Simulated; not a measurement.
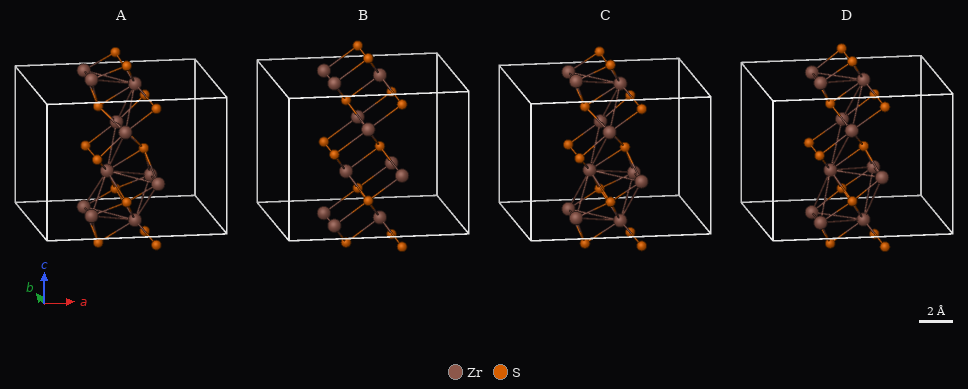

4 geometries from one relaxation of a wire of composition ZrS, in shuffled order. Style: ball-and-stick. Shown: the cell of the calculation, with the vacuum cut short, slightly off an axis.

Case: wire along [1 1 1], 16 atoms a period.

Method: DFT PBEsol, scalar-relativistic, plane waves, PAW. Set-up: plane-wave cutoff 420 eV; k-point mesh 1 × 1 × 6; occupations gaussian; smearing width 0.05 eV; no spin polarisation; cell relaxed at fixed a, b, alpha, beta, gamma; force threshold 0.02 eV/Å; at most 45 steps.

Q: Order the frames from highest to lowest energy.

A: B, D, C, A. They are steps 0, 2, 4, 10, at +6.648 eV per cell of the calculation, +1.473 eV per cell of the calculation, +0.207 eV per cell of the calculation relative to the last. The largest moves relative to the centre of the atoms, 0.71 Å, are those of Zr atoms. Largest moves by element: Zr 0.71 Å, S 0.37 Å. Along the periodic axis the drawn cell goes c 8.948 → 8.570 Å (−4.2 %). Among the contacts that change: Zr–Zr 3.653 → 2.663 Å, Zr–Zr 3.653 → 3.052 Å, Zr–Zr 3.653 → 3.084 Å, Zr–Zr 3.653 → 3.223 Å. Bond angles that change, for instance: Zr–S–Zr 180.0° → 148.8°, Zr–S–Zr 90.0° → 64.9°, S–Zr–S 180.0° → 156.7°. Over 9 accepted moves (10 points after the start) the energy falls by 6.648 eV per cell of the calculation. Largest force component: 2.5 eV/Å at the start, 0.016 eV/Å at the end. The SCF was repeated once at an unchanged geometry on a basis and grid sized afresh for the cell, which shifted the energy by 1.3 meV per cell of the calculation at most.

Cost: the PBEsol cell relaxation behind this (16 atoms in its input) took 2.6 min of wall time on 4 threads of Arm Neoverse V2, with a peak memory of 3 GiB. Launch command: `dft run input.yaml --threads 4 --pin off --max-ram 11264MiB --backend cpu --events-out ev --progress --plain --runs-dir out`. The host was shared, and the program was a development build.
